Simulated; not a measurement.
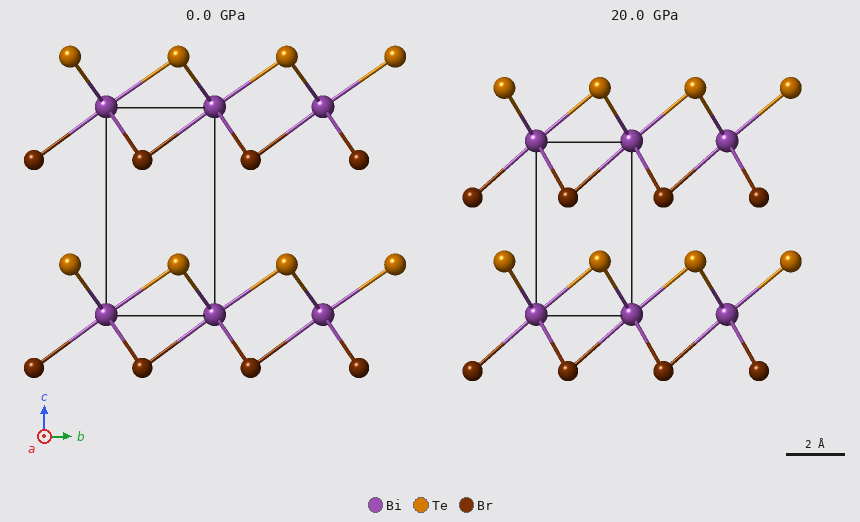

A crystal of BiTeBr (set up in P3m1), relaxed (cell and atoms) at several target pressures. The picture shows the first and the last member. The picture is a ball-and-stick view of the cell of the calculation, repeated 1 × 2 × 1 with one cell outlined, seen along the a axis.

Computed with an electronic-structure code: DFT PBE, scalar-relativistic, plane waves, PAW. Settings: plane-wave cutoff 420 eV; k-point mesh 9 × 9 × 4 at 0.0 to 5.0, 9 × 9 × 6 at 10.0 and 20.0 GPa; occupations gaussian; smearing width 0.02 eV; no spin polarisation; cell and atoms relaxed; force threshold 0.008 eV/Å.

```csv
pressure (GPa),volume (Å³/atom),a (Å),c (Å)
0.0,39.360,4.346,7.218
2.0,?,?,?
5.0,31.259,4.170,6.226
10.0,28.652,4.040,6.081
20.0,25.500,3.828,6.027
```

Question: Fill in the missing row.

Answer: Murnaghan's form V = V₀(1 + B′P/B₀)^(−1/B′), with V₀ = 39.360 Å³ from the row at zero pressure, fits the other rows with B₀ = 10.8 GPa and B′ = 5.67 (largest miss 0.162 Å³). At 2.0 GPa it gives 39.360 × (1 + 5.67 × 2.0/10.8)^(−1/5.67) = 34.679 Å³ per atom. The calculation gives 33.978 Å³/atom (a = 4.267 Å, c = 6.466 Å). The estimate is 0.701 Å³/atom too high. From the first member to the last: Br–Te 4.409 → 3.131 Å, Bi–Te 3.055 → 2.876 Å, Bi–Br 3.118 → 2.960 Å.

The whole series:

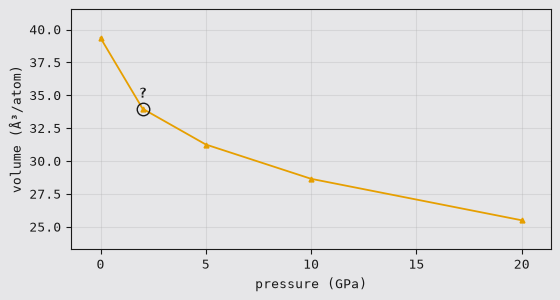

Cost: 5 of the runs behind this (inputs of 3 atoms) needed 44 to 96 s of wall time each (median 54 s), on one thread of Intel Xeon at 2.5 GHz (Skylake/Cascade Lake), where recorded. For example: PBE cell relaxation, 96 s. Launch command of the longest: `dft run input.yaml --threads 1 --pin off --max-ram 2560MiB --backend cpu --events-out ev --progress --plain --runs-dir out`. Some hosts were shared with other jobs. The program was a development build.
